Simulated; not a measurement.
System: Ti, space group P6_3/mmc (No. 194).

Structure:
```xyz
2
Lattice="2.9500 0.0000 0.0000 -1.4750 2.5548 0.0000 0.0000 0.0000 4.6800" Properties=species:S:1:pos:R:3 pbc="T T T"
Ti    1.4750    0.8516    3.5100
Ti    0.0000    1.7032    1.1700
```

Calculation: plane-wave DFT, no spin polarisation; energies at scaled volumes of the given cell, shape and fractions fixed, counted from the fit's minimum, third-order Birch-Murnaghan fit. Level: HISS.

k mesh 5×5×3; occupations Fermi–Dirac; smearing width 0.05 eV; potentials built-in PAW; wave cutoff 420 eV; density cutoff 1680 eV.

What does the calculation give for the energy against volume? The volume takes the values 16.58, 16.93, 17.28, 17.64, 17.99, 18.34, 18.69 Å³/atom.

A third-order Birch–Murnaghan fit gives V0 = 17.05 Å³/atom, B0 = 134 GPa and B′ = 3.5. The energy is 5.80 meV/atom at volume 16.58 Å³/atom and 57.15 meV/atom at 18.69 Å³/atom; the lowest computed point is at volume 16.93 Å³/atom (0.40 meV/atom), and no other minimum shows.

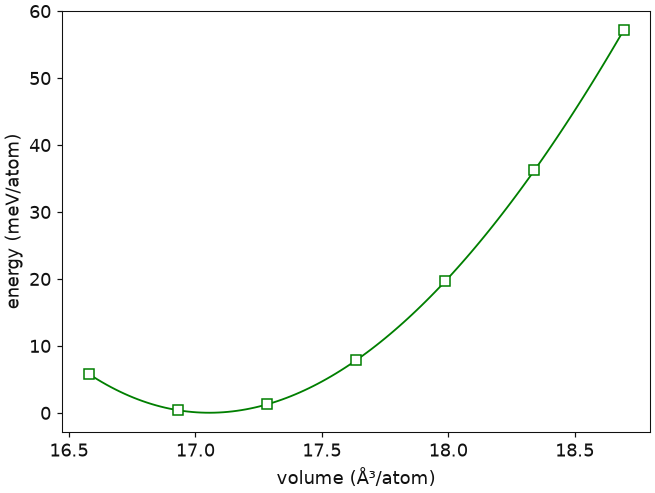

Keep in mind: coarse k mesh; the atomic fractions, and in a volume scan the shape, are frozen while scaling, which makes layered, chain and framework solids too stiff.

Run time: the HISS equation of state behind this (2 atoms in its input) took 87 s of wall time on 2 threads of AMD EPYC 7B13 (Zen 3). The host was shared with other jobs. The program was a development build.
